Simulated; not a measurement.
**Run report: Zr$_{9}$CoO$_{20}$ (charge −1), geometry relaxation (part 2 of 2)**

The same run, continued: Zr$_{9}$CoO$_{20}$ (defect cell, 30 atoms in the cell, total charge −1); DFT, PBE, plane waves, PAW, spin-polarised; cutoff 420 eV, 2×2×2 k-mesh, Gaussian smearing of 0.01 eV, collinear spins. The structure derives from a Materials Project entry. Some settings of this run were made unusual or wrong on purpose.

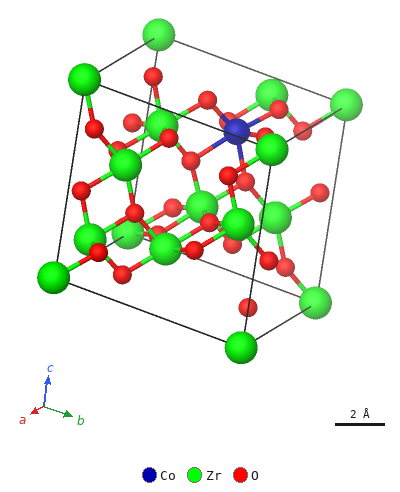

**Figure 1.** The geometry at step 2 of the log (ball-and-stick view of the cell of the calculation, seen slightly off an axis).

Output, continued:
```
  k-point 0 ↑: bands = ["-90.2513", "-54.3592", "-53.0127", "-52.9526", "-40.7703", "-40.7477", "-40.7063", "-40.6776", "-40.6594", "-40.6468", "-40.6328", "-40.6263", "-40.5710", "-19.2663", "-19.2464", "-19.2155", "-19.1825", "-19.1592", "-19.0783", "-19.0644", "-19.0439", "-19.0137", "-18.9961", "-18.9856", "-18.9226", "-18.8758", "-18.8561", "-18.8456", "-18.8147", "-18.8004", "-18.7801", "-18.7464", "-18.7153", "-18.7043", "-18.6708", "-18.6486", "-18.6369", "-18.6157", "-18.6045", "-18.5646", "-9.9159", "-9.8176", "-9.7759", "-9.7137", "-9.5538", "-9.5062", "-9.4233", "-9.3373", "-9.1942", "-9.1271", "-9.0675", "-9.0643", "-9.0392", "-8.9904", "-8.9543", "-8.8913", "-8.7869", "-8.7381", "-8.5831", "-8.5302", "2.0918", "2.3306", "2.5575", "2.5777", "2.7263", "2.8158", "2.8821", "2.9327", "2.9959", "3.0495", "3.1162", "3.1396", "3.1844", "3.2121", "3.2731", "3.3071", "3.3292", "3.3626", "3.5632", "3.7137", "3.7518", "3.8133", "3.9737", "3.9976", "4.0880", "4.1936", "4.2679", "4.3307", "4.3595", "4.5318", "4.5468", "4.5932", "4.6288", "4.6895", "4.8209", "4.9236", "5.0160", "5.0588", "5.2075", "5.2584", "5.2866", "5.3312", "5.3528", "5.3877", "5.4117", "5.4502", "5.5554", "5.6753", "5.7371", "5.7710", "5.8672", "5.9066", "5.9361", "5.9771", "6.0066", "6.0743", "6.1164", "6.1601", "6.1765", "6.1995", "6.2819", "6.3213", "6.3971", "6.9044", "7.1618", "11.2963", "11.3158", "11.3841", "11.4361", "11.5074", "11.5179", "11.5506", "11.6234", "11.7248", "11.7687", "11.8062", "11.8354", "11.9146", "11.9986", "12.0543", "12.0796", "12.1101", "12.1814", "12.2592", "12.3937", "12.4697", "12.5814", "12.6888", "12.7287", "12.8110", "13.2426", "13.5820", "13.6505", "13.6863", "13.8116", "13.8489", "14.0214", "14.0485", "14.0713", "14.3451", "14.7586"]
  k-point 1 ↑: bands = ["-90.2512", "-54.3592", "-53.0127", "-52.9526", "-40.7705", "-40.7474", "-40.7066", "-40.6765", "-40.6603", "-40.6470", "-40.6331", "-40.6258", "-40.5709", "-19.2915", "-19.2483", "-19.2401", "-19.1531", "-19.1168", "-19.1033", "-19.0683", "-19.0162", "-18.9963", "-18.9783", "-18.9554", "-18.9215", "-18.9098", "-18.8794", "-18.8539", "-18.8378", "-18.8073", "-18.7988", "-18.7371", "-18.7162", "-18.6976", "-18.6831", "-18.6569", "-18.6415", "-18.6238", "-18.5763", "-18.5454", "-10.0097", "-9.8292", "-9.7352", "-9.5931", "-9.5269", "-9.4525", "-9.4271", "-9.3305", "-9.2628", "-9.2218", "-9.1743", "-9.1262", "-9.0198", "-8.9758", "-8.8494", "-8.8005", "-8.7793", "-8.6855", "-8.6269", "-8.5841", "2.0983", "2.3217", "2.5541", "2.6199", "2.7281", "2.7554", "2.7986", "2.8770", "2.9286", "2.9978", "3.0775", "3.1634", "3.2361", "3.2623", "3.3938", "3.4212", "3.4962", "3.5255", "3.5867", "3.6666", "3.7694", "3.8640", "3.8723", "3.9435", "3.9912", "4.1236", "4.1793", "4.3026", "4.3350", "4.4218", "4.5001", "4.6647", "4.6876", "4.7773", "4.8444", "4.8615", "4.9223", "5.0470", "5.1061", "5.1647", "5.2138", "5.2989", "5.3966", "5.4403", "5.5244", "5.5703", "5.5868", "5.6418", "5.6982", "5.7589", "5.8667", "5.8869", "5.9451", "5.9809", "6.0134", "6.0607", "6.0984", "6.1733", "6.2181", "6.2659", "6.3278", "6.3867", "6.4490", "6.8770", "7.1531", "11.0631", "11.1952", "11.3472", "11.3744", "11.4446", "11.5312", "11.5770", "11.6064", "11.7372", "11.8478", "11.8603", "11.9063", "11.9529", "11.9923", "12.0761", "12.1059", "12.2083", "12.3001", "12.4164", "12.4836", "12.5166", "12.6591", "12.6852", "12.7392", "12.8496", "12.9408", "13.0561", "13.3012", "13.6091", "13.6310", "14.0121", "14.2797", "14.2995", "14.4727", "14.5262", "14.8285"]
  k-point 2 ↑: bands = ["-90.2512", "-54.3592", "-53.0127", "-52.9526", "-40.7705", "-40.7474", "-40.7066", "-40.6764", "-40.6604", "-40.6471", "-40.6329", "-40.6259", "-40.5709", "-19.2909", "-19.2599", "-19.2255", "-19.1510", "-19.1191", "-19.1114", "-19.0719", "-19.0087", "-18.9901", "-18.9744", "-18.9514", "-18.9382", "-18.9004", "-18.8887", "-18.8577", "-18.8446", "-18.8025", "-18.7723", "-18.7537", "-18.7144", "-18.7058", "-18.6744", "-18.6663", "-18.6416", "-18.6134", "-18.5813", "-18.5445", "-10.0128", "-9.8274", "-9.7172", "-9.6240", "-9.5460", "-9.4168", "-9.3907", "-9.3285", "-9.3021", "-9.2378", "-9.1470", "-9.1148", "-9.0895", "-8.9268", "-8.8347", "-8.8138", "-8.7630", "-8.7054", "-8.6464", "-8.5658", "2.0918", "2.3338", "2.5572", "2.6115", "2.7040", "2.7821", "2.8078", "2.8778", "2.9330", "2.9994", "3.0738", "3.1554", "3.2493", "3.2817", "3.3584", "3.4013", "3.4513", "3.5583", "3.6091", "3.6526", "3.7328", "3.7968", "3.9188", "3.9869", "4.0318", "4.1294", "4.2062", "4.3174", "4.3519", "4.4386", "4.4653", "4.6408", "4.7044", "4.7579", "4.8339", "4.8636", "4.9306", "5.0120", "5.0809", "5.1365", "5.2573", "5.2959", "5.3943", "5.4546", "5.5024", "5.5427", "5.5946", "5.6582", "5.7110", "5.7435", "5.8669", "5.9002", "5.9232", "5.9947", "6.0156", "6.0699", "6.1266", "6.1863", "6.2382", "6.2773", "6.3290", "6.3576", "6.4228", "6.8736", "7.1602", "11.0630", "11.1872", "11.3227", "11.4033", "11.4387", "11.5459", "11.6031", "11.6726", "11.7365", "11.8079", "11.8434", "11.8868", "11.9248", "11.9668", "12.0814", "12.1156", "12.2279", "12.3127", "12.3367", "12.4914", "12.5711", "12.6228", "12.6548", "12.7912", "12.8474", "12.8925", "13.1288", "13.2930", "13.6199", "13.6318", "14.0233", "14.2362", "14.3219", "14.4557", "14.5495", "14.8201"]
  k-point 3 ↓: bands = ["-86.6065", "-50.2513", "-49.7388", "-49.6839", "-40.7616", "-40.7440", "-40.7033", "-40.6731", "-40.6522", "-40.6384", "-40.6265", "-40.6168", "-40.5683", "-19.2631", "-19.2309", "-19.2069", "-19.1825", "-19.1281", "-19.1129", "-19.0604", "-19.0459", "-18.9892", "-18.9362", "-18.9247", "-18.9126", "-18.8936", "-18.8768", "-18.8554", "-18.8318", "-18.8071", "-18.7478", "-18.7252", "-18.6995", "-18.6834", "-18.6750", "-18.6563", "-18.6327", "-18.6032", "-18.5942", "-18.5551", "-9.9962", "-9.6012", "-9.5579", "-9.5062", "-9.4994", "-9.4501", "-9.3934", "-9.3532", "-9.2435", "-9.2321", "-9.1085", "-9.0132", "-8.8583", "-8.8383", "-8.8317", "-8.7762", "-8.6822", "-8.6411", "-8.5600", "-8.4670", "2.5022", "2.7197", "2.7274", "2.7417", "2.9016", "2.9575", "2.9845", "3.0570", "3.1247", "3.3425", "3.3729", "3.3890", "3.4689", "3.5148", "3.5454", "3.6270", "3.6538", "3.7122", "3.7476", "3.7876", "3.8556", "3.8826", "3.8891", "4.0270", "4.2358", "4.2637", "4.2785", "4.4107", "4.5966", "4.6453", "4.6816", "4.7398", "4.9625", "5.0608", "5.0770", "5.1012", "5.1591", "5.1943", "5.2731", "5.3775", "5.4401", "5.4740", "5.5020", "5.5368", "5.6181", "5.6710", "5.7073", "5.7400", "5.8571", "5.9005", "6.0562", "6.0774", "6.1117", "6.1422", "6.2206", "6.2600", "6.2860", "6.3491", "6.4435", "6.4565", "7.4789", "7.9669", "8.0396", "8.8358", "9.4598", "10.5733", "11.2060", "11.4268", "11.4362", "11.4932", "11.5784", "11.6845", "11.6951", "11.7188", "11.8259", "11.8719", "11.9267", "11.9732", "12.0564", "12.1202", "12.1797", "12.3946", "12.4886", "12.5133", "12.5609", "12.5940", "12.6957", "12.7162", "12.7369", "12.7615", "12.9441", "12.9849", "13.0997", "13.5410", "14.1353", "14.2155", "14.2219", "14.4243", "14.6711", "14.7327", "14.7552"]
--- Relaxed structure (2 steps of the walk, 2 accepted, 0 SCFs on fresh bases) ---
  F+E_penalty+E_count = -54165.18683067 eV   max|allowed force component| = 1.089e-2 eV/Å
  atoms:
    - { symbol: Co, position: [0.40325170080000006, 0.600221123, 0.8155484461000001] }
    - { symbol: Zr, position: [0.20289755199999998, 0.7949561728, 0.40503617179999996] }
    - { symbol: Zr, position: [-0.006441060700000001, -0.00723229, -0.0027878078000000005] }
    - { symbol: Zr, position: [0.5924204475000001, 0.3986148100000001, 0.19486305830000006] }
    - { symbol: Zr, position: [0.8047887309000001, 0.20294173580000002, 0.5973845341000001] }
    - { symbol: Zr, position: [0.49643822709999996, 0.2508878796999999, 0.7423372576] }
    - { symbol: Zr, position: [0.29917823420000006, 0.4494997152000001, 0.35848772710000015] }
    - { symbol: Zr, position: [0.10166586479999996, 0.6464359400000002, 0.9478753603000001] }
    - { symbol: Zr, position: [0.694201375, 0.045353175499999954, 0.1402935072] }
    - { symbol: Zr, position: [0.8975763523000001, 0.8484073054, 0.5472929499] }
    - { symbol: O, position: [0.39858530850000007, 0.3906205376, 0.5929469198000001] }
    - { symbol: O, position: [0.20081128300000006, 0.5986445620000003, 0.20033982880000006] }
    - { symbol: O, position: [-0.002100528099999987, 0.7949022286000001, 0.7959055697000003] }
    - { symbol: O, position: [0.5938124766000001, 0.20100083220000003, 0.9953695922000002] }
    - { symbol: O, position: [0.7975480938, 0.9972017175000001, 0.39284827329999994] }
    - { symbol: O, position: [0.8011226118000001, 0.399147681, 0.8014571514000001] }
    - { symbol: O, position: [0.5975682456, 0.6007399598000001, 0.40016958700000005] }
    - { symbol: O, position: [0.39875987330000007, 0.7939791198000001, -0.005062675500000002] }
    - { symbol: O, position: [-0.004187610899999987, 0.19984295400000002, 0.19771946370000004] }
    - { symbol: O, position: [0.1985042837, -0.0019124011000000163, 0.6012849939] }
    - { symbol: O, position: [0.49366922130000007, 0.4593880374, 0.9452547179000002] }
    - { symbol: O, position: [0.2996768468, 0.6487435571000001, 0.5563623548000001] }
    - { symbol: O, position: [0.10084095780000005, 0.8496265425, 0.15073204210000002] }
    - { symbol: O, position: [0.6929775639000001, 0.24884193550000003, 0.3452453253] }
    - { symbol: O, position: [0.8996081035000002, 0.049152605100000094, 0.7470235087000002] }
    - { symbol: O, position: [0.49903534560000007, 0.0488706552000001, 0.5471230768] }
    - { symbol: O, position: [0.2963403228, 0.24793121310000005, 0.14628387960000003] }
    - { symbol: O, position: [0.0965786515, 0.44668237190000004, 0.7431658469000001] }
    - { symbol: O, position: [0.6978597523000001, 0.8490778562000001, 0.9435326241000002] }
    - { symbol: O, position: [0.8958390831000002, 0.6466859722000001, 0.3445363840000001] }
```

Trajectory as extended XYZ (Å, eV, eV/Å), 2 frames, from step=1 to step=2:
```
30
Lattice="-2.0156 -6.0468 -5.3802 6.0468 -2.0156 5.3802 -6.0468 2.0156 5.3802" Properties=species:S:1:pos:R:3:forces:R:3 step=1 energy=-54165.18683
Co   -2.1148   -2.0044    5.4476    0.0049  -0.0007   0.0074
Zr    1.9488   -2.0128    5.3646   -0.0108  -0.0002  -0.0067
Zr   -0.0139    0.0479   -0.0193   -0.0016   0.0087   0.0042
Zr    0.0380   -3.9929    0.0057    0.0027   0.0013  -0.0056
Zr   -4.0072   -4.0714   -0.0240    0.0003  -0.0081   0.0019
Zr   -3.9723   -2.0113    2.6728   -0.0027  -0.0010  -0.0011
Zr   -0.0527   -1.9925    2.7375    0.0077  -0.0003   0.0000
Zr   -2.0277   -0.0072    8.0307   -0.0023   0.0007  -0.0045
Zr   -1.9733   -4.0063   -2.7361    0.0001  -0.0018  -0.0046
Zr    0.0116   -6.0344    2.6800    0.0001  -0.0002  -0.0002
O    -2.0268   -2.0024    3.1473    0.0000  -0.0007  -0.0030
O     2.0037   -2.0171    3.2183    0.0025   0.0008  -0.0022
O    -0.0018    0.0147    8.5702    0.0004   0.0017   0.0020
O    -6.0003   -1.9895    3.2419    0.0008  -0.0011   0.0022
O     2.0469   -6.0407    3.1878   -0.0006  -0.0008   0.0012
O    -4.0474   -4.0333    2.1493   -0.0012   0.0051   0.0020
O     0.0083   -4.0176    2.1701    0.0000  -0.0005  -0.0007
O     4.0279   -4.0218    2.0991   -0.0002   0.0003  -0.0017
O     0.0213    0.0210    2.1615   -0.0002  -0.0031   0.0011
O    -4.0475    0.0155    2.1568    0.0000  -0.0007   0.0000
O    -3.9330   -2.0058    4.9012   -0.0096   0.0004   0.0004
O    -0.0454   -1.9983    4.8714    0.0018   0.0002   0.0019
O     4.0228   -2.0185    4.8396    0.0037   0.0004  -0.0003
O    -1.9797   -3.9960   -0.5321   -0.0005   0.0002  -0.0014
O    -6.0331   -4.0331   -0.5565   -0.0012  -0.0007   0.0027
O    -4.0187   -2.0133    0.5217    0.0000  -0.0030   0.0059
O     0.0173   -1.9968    0.5266    0.0029   0.0011   0.0007
O    -1.9874    0.0136    5.8820    0.0001   0.0015  -0.0009
O    -1.9778   -4.0294    5.8900    0.0009  -0.0012  -0.0026
O     0.0214   -6.0260    0.5132    0.0021   0.0019   0.0019
30
Lattice="-2.0156 -6.0468 -5.3802 6.0468 -2.0156 5.3802 -6.0468 2.0156 5.3802" Properties=species:S:1:pos:R:3:forces:R:3 step=2 energy=-54165.18683
Co   -2.1148   -2.0044    5.4476    0.0048  -0.0007   0.0074
Zr    1.9488   -2.0128    5.3646   -0.0109  -0.0003  -0.0069
Zr   -0.0139    0.0479   -0.0193   -0.0017   0.0088   0.0043
Zr    0.0380   -3.9929    0.0057    0.0032   0.0014  -0.0059
Zr   -4.0072   -4.0714   -0.0240    0.0004  -0.0081   0.0020
Zr   -3.9723   -2.0113    2.6728   -0.0027  -0.0011  -0.0009
Zr   -0.0527   -1.9925    2.7375    0.0077  -0.0003  -0.0001
Zr   -2.0277   -0.0072    8.0307   -0.0024   0.0005  -0.0044
Zr   -1.9733   -4.0063   -2.7361    0.0002  -0.0017  -0.0045
Zr    0.0116   -6.0344    2.6800    0.0001  -0.0002  -0.0002
O    -2.0268   -2.0024    3.1473    0.0000  -0.0007  -0.0029
O     2.0037   -2.0171    3.2183    0.0025   0.0008  -0.0023
O    -0.0018    0.0147    8.5702    0.0004   0.0017   0.0019
O    -6.0003   -1.9895    3.2419    0.0007  -0.0011   0.0021
O     2.0469   -6.0407    3.1878   -0.0006  -0.0008   0.0012
O    -4.0474   -4.0333    2.1493   -0.0012   0.0052   0.0021
O     0.0083   -4.0176    2.1701    0.0000  -0.0005  -0.0007
O     4.0279   -4.0218    2.0991   -0.0002   0.0003  -0.0016
O     0.0213    0.0210    2.1615   -0.0002  -0.0032   0.0012
O    -4.0475    0.0155    2.1568    0.0000  -0.0007   0.0000
O    -3.9330   -2.0058    4.9012   -0.0100   0.0004   0.0002
O    -0.0454   -1.9983    4.8714    0.0019   0.0002   0.0019
O     4.0228   -2.0185    4.8396    0.0037   0.0005  -0.0004
O    -1.9797   -3.9960   -0.5321   -0.0005   0.0002  -0.0015
O    -6.0331   -4.0331   -0.5565   -0.0012  -0.0007   0.0027
O    -4.0187   -2.0133    0.5217    0.0000  -0.0030   0.0059
O     0.0173   -1.9968    0.5266    0.0029   0.0011   0.0007
O    -1.9874    0.0136    5.8820    0.0001   0.0016  -0.0008
O    -1.9778   -4.0294    5.8900    0.0009  -0.0013  -0.0026
O     0.0214   -6.0260    0.5132    0.0021   0.0018   0.0019
```

Outcome:

```json
{"quantity": "outcome", "value": "converged"}
{"quantity": "electrons treated", "value": "246"}
{"quantity": "free energy", "value": "−54165.1868 eV"}
{"quantity": "Fermi energy", "value": "7.737 eV"}
{"quantity": "gap on the k-point mesh", "value": "0.46 eV"}
{"quantity": "net moment of the cell", "value": "4.00 μB"}
{"quantity": "integrated absolute moment", "value": "4.07 μB"}
{"quantity": "final volume", "value": "437.16 Å³"}
{"quantity": "largest force (length of the vector) at the end", "value": "0.013 eV/Å"}
{"quantity": "hardware", "value": "4 threads of Intel Xeon (Granite Rapids), 64 GiB of memory available, shared host"}
{"quantity": "wall time", "value": "28 s (CPU time 1.8 min)"}
{"quantity": "peak memory", "value": "1.9 GiB"}
```

Notes:

The input was spoiled on purpose: a spin that needn't suit the system (`magnetization`). The run converged; whether the setting changed the result can't be told without a sound run beside it.
